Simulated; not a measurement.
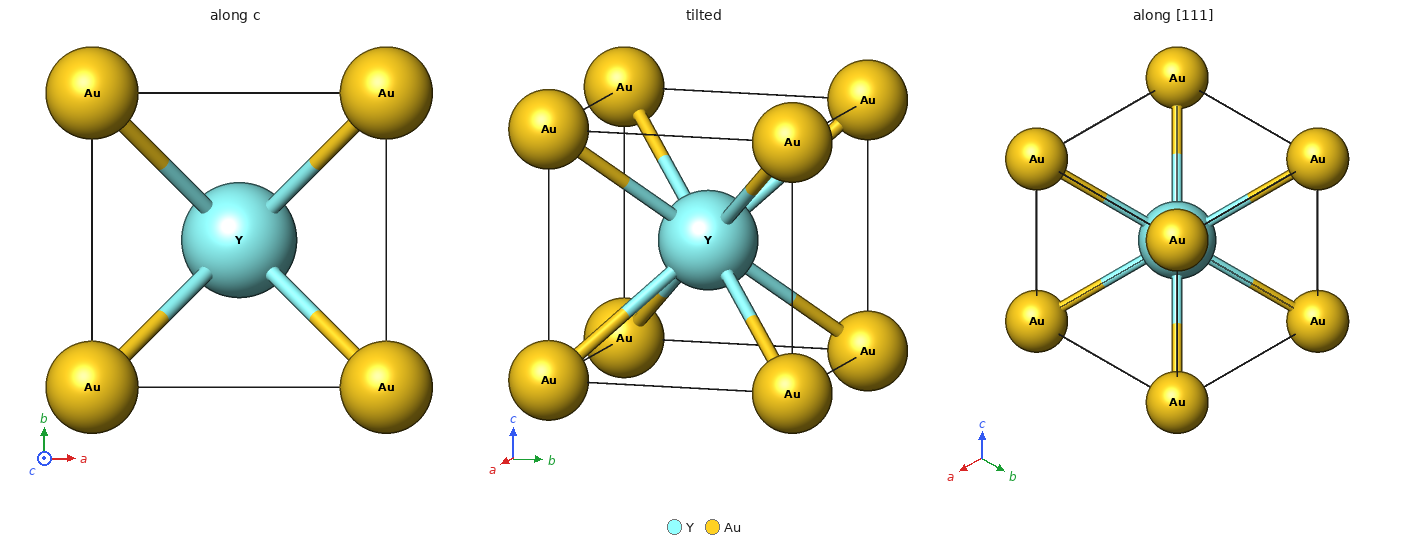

Drawn in the ball-and-stick manner and seen along the c axis, slightly off an axis and along [111]. One conventional unit cell is outlined, and atoms on its boundary appear in each equivalent place.

Characterise what is shown.

It has the composition YAu. The structure has Pm-3m (No. 221) symmetry and a primitive cubic lattice. Among the common structure types it is caesium chloride (CsCl, B2) type. One cell contains 1 Y, 1 Au, 2 atoms in all. Y is surrounded by eight Au in a cubic arrangement. About every Au there are eight Y in a cubic arrangement. The bonds build a three-dimensional framework.

The initial geometry was a structure as deposited in the Crystallography Open Database, with elements exchanged, so it need not be a known form of the compound. The geometry comes from a coarse first relaxation with DFT PBE, scalar-relativistic, plane waves, PAW.

The PBE cell relaxation behind this (2 atoms in its input) took 5 s of wall time on one thread (processor not recorded). Command: `dft run input.yaml --threads 1 --pin off --max-ram 1331MiB --backend cpu --events-out ev --progress --plain --runs-dir out`. The program was a development build.
